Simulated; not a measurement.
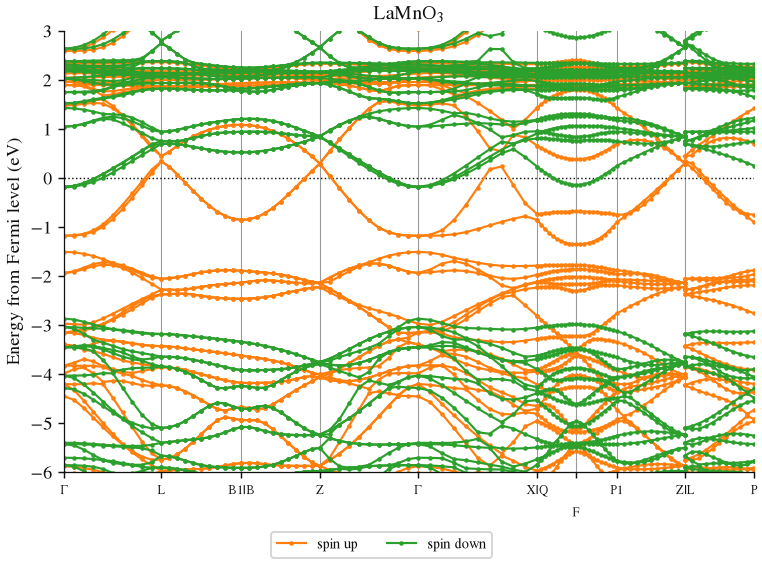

Band structure. Energies are counted from the Fermi level.

Which Bravais lattice do the labels of the path belong to?

A rhombohedral lattice: the path Γ–L–B1|B–Z–Γ–X|Q–F–P1–Z|L–P runs through the special points of its Brillouin zone.

This input was run:

```yaml
crystal:
  lattice:
    - [2.7504, 1.5879441804, 4.4253333333]
    - [-2.7504, 1.5879441804, 4.4253333333]
    - [0.0, -3.1758883608, 4.4253333333]
  atoms:
    - { symbol: La, position: [0.25, 0.25, 0.25] }
    - { symbol: La, position: [0.75, 0.75, 0.75] }
    - { symbol: Mn, position: [0.5, 0.5, 0.5], spin: 4.0 }
    - { symbol: Mn, position: [0.0, 0.0, 0.0], spin: 4.0 }
    - { symbol: O, position: [0.3067, 0.75, 0.1933] }
    - { symbol: O, position: [0.75, 0.1933, 0.3067] }
    - { symbol: O, position: [0.1933, 0.3067, 0.75] }
    - { symbol: O, position: [0.6933, 0.25, 0.8067] }
    - { symbol: O, position: [0.25, 0.8067, 0.6933] }
    - { symbol: O, position: [0.8067, 0.6933, 0.25] }
hamiltonian:
  xc: pbe
  pseudopotentials: { kind: paw }
magnetization:
  spin_polarized: true
kpoints:
  mp_grid: { grid: [6, 6, 6] }
  band_path:
    path:
      - [[0.0, 0.0, 0.0], [0.5, 0.0, 0.0], [0.5, 0.2525061761, -0.2525061761]]
      - [[0.7474938239, 0.5, 0.2525061761], [0.5, 0.5, 0.5], [0.0, 0.0, 0.0], [0.376253088, 0.0, -0.376253088]]
      - [[0.623746912, 0.376253088, 0.0], [0.5, 0.5, 0.0], [0.623746912, 0.623746912, 0.2525061761], [0.5, 0.5, 0.5]]
      - [[0.5, 0.0, 0.0], [0.7474938239, 0.376253088, 0.376253088]]
    npoints: 10
scf:
  occupations: { method: fermi_dirac, width: 0.05 }
  n_extra_bands: 25
output:
  forces: true
  stress: true
  eigenvalues: true
  fatbands: false
  write_density: true
  write_potential: true
  elf: true
  volumetric_format: npy
```

System: LaMnO$_{3}$, space group R-3c (No. 167), 10 atoms in the primitive cell.

Computed with an electronic-structure code: PBE, built-in PAW, collinear spin, ferromagnetic start, no spin-orbit coupling, 6×6×6 k mesh, 420 eV cutoff, Fermi-Dirac smearing of 0.05 eV.

Is there a gap at the Fermi level?

A metal: 2 spin-up and 3 spin-down bands cross the Fermi level along this path.

Which levels at Γ lie nearest to the Fermi level?

At Γ the nearest levels lie 0.19 eV below and 1.04 eV above the Fermi level.

The run ends ferromagnetic, with 7.53 μB a cell. Semilocal functionals often make such compounds metallic where correlation or magnetic order opens a gap, which also shifts bond lengths. The magnetic state is the one that this start led to; another may lie lower. The cell is at 7 GPa in this functional. Bands are joined in order of energy, so crossings between the computed points show as kinks or gaps. In reduced coordinates of the cell that was run, L is (0.5, 0, 0), B1 is (0.5, 0.253, −0.253), B is (0.747, 0.5, 0.253), Z is (0.5, 0.5, 0.5), X is (0.376, 0, −0.376), Q is (0.624, 0.376, 0), F is (0.5, 0.5, 0), P1 is (0.624, 0.624, 0.253) and P is (0.747, 0.376, 0.376).

Timing: a run of the PBE band structure behind this (10 atoms in its input) took 7.4 s of wall time on 4 threads of AMD EPYC 9R45 (Zen 5), with a peak memory of 1 GiB. Command: `dft run input.yaml --threads 4 --pin off --max-ram 11264MiB --backend cpu --events-out ev --progress --plain --runs-dir out`. The host was shared, and the program was a development build.
